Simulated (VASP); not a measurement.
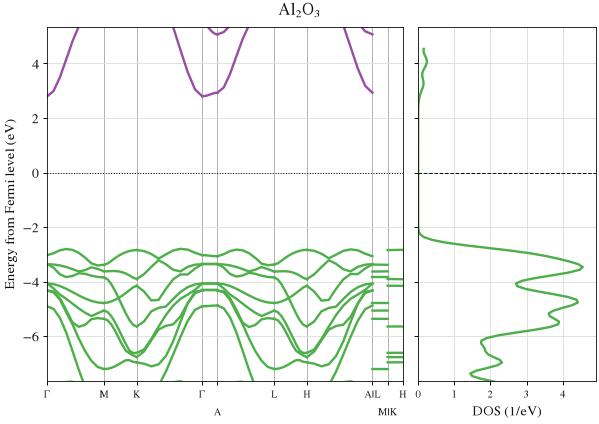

Describe the figure.

Band structure and density of states of Al2O3, space group P-6m2 (No. 187), 5 atoms in the cell (a = 2.884 Å, c = 9.337 Å (hexagonal axes)). Computed with VASP: r2SCAN, VASP PAW PBE potentials, release 64 (Al, O), no spin polarisation, no spin-orbit coupling, 12×12×4 k mesh, 520 eV cutoff. Energies are counted from the Fermi level, put mid-gap where there is a gap. The DOS curve is built from the levels of the k mesh with Gaussians 0.55 eV wide, which also blur the band edges; ripples of that width can come from the mesh.

The material is gapped. The gap along this path is 5.59 eV and indirect, from the valence-band top between K and Γ to the conduction-band bottom at Γ; the smallest direct gap is 5.83 eV, at Γ. At H the top valence band lies only 0.04 eV lower. The direct gaps are 5.83 eV at Γ and 6.00 eV at A.

The PAW data sets were made with another functional. LDA, GGA and most meta-GGA functionals understate gaps. The cell is at −5 GPa in this functional. The usual form of Al2O3 is corundum.

Timing: the r2SCAN band structure behind this (5 atoms in its input) took 3.1 min on 2 MPI ranks of Intel Xeon Platinum 8559C (Emerald Rapids). Command: `mpirun -np 2 vasp_std > vasp.out`. The host was shared, so the time is rough.
